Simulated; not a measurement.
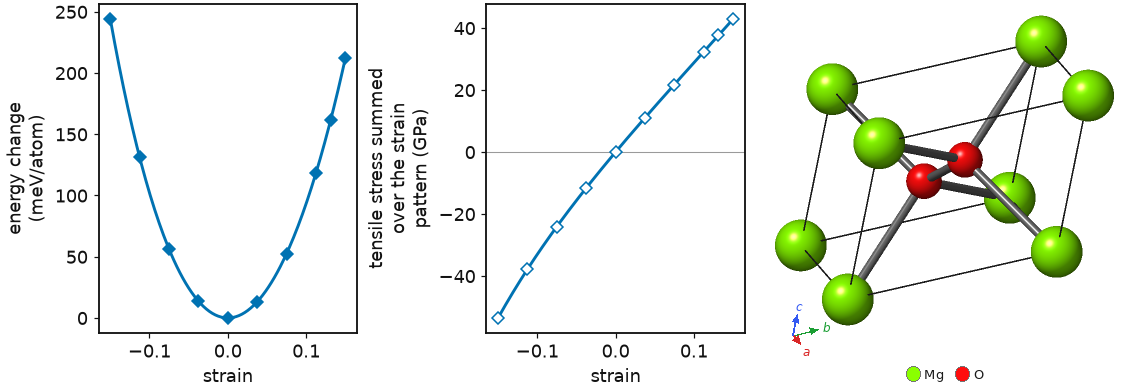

The plot gives the computed energy change and tensile stress summed over the strain pattern against strain for MgO₂, space group R-3m (No. 166). The cell is drawn beside the plot.

Starting cell:
```yaml
crystal:
  lattice:
    - [1.60476, 0.92651, 3.49398]
    - [-1.60476, 0.92651, 3.49398]
    - [0.00000, -1.85302, 3.49398]
  atoms:
    - { symbol: Mg, position: [0.00000, 0.00000, 0.00000] }
    - { symbol: O, position: [0.42879, 0.42879, 0.42879] }
    - { symbol: O, position: [0.57121, 0.57121, 0.57121] }
```

Computed with an electronic-structure code: homogeneous strain of a crystal along one Voigt pattern with engineering shear, fractional coordinates fixed, by plane-wave density functional theory with PAW datasets, free energies less that of the undisturbed cell; scalar-relativistic. Level: PBEsol, no spin polarisation.

wave cutoff 420 eV; k mesh 12×12×12; occupations Methfessel–Paxton; smearing width 0.2 eV; k shift (0, 0, 0) (mesh steps); start as given; strain pattern (1, -1, 0, 0, 0, 0) (xx yy zz yz xz xy with engineering shear).

**Is the starting structure at a minimum along this coordinate?**

Yes: the energy rises on both sides of the starting structure, which is therefore a minimum along this path.

**How does the tensile stress summed over the strain pattern vary with strain?**

It rises from −53.5 GPa at strain −0.1500 to 42.9 GPa at 0.1500, and changes sign near 0.000.

**What does the calculation give for the slope of tensile stress?**

300 GPa.

Note: reference crystal is not relaxed.

Cost: 10 of the runs behind this (PBEsol single point; inputs of 3 atoms) took 1.5 to 4.3 s of wall time each (median 3.7 s), on one thread of AMD EPYC 9R45 (Zen 5). Launch command: `dft run input.yaml --threads 1 --pin off --max-ram 2560MiB --backend cpu --events-out ev --progress --plain --runs-dir out`. The hosts were shared, so the times are rough. The program was a development build.
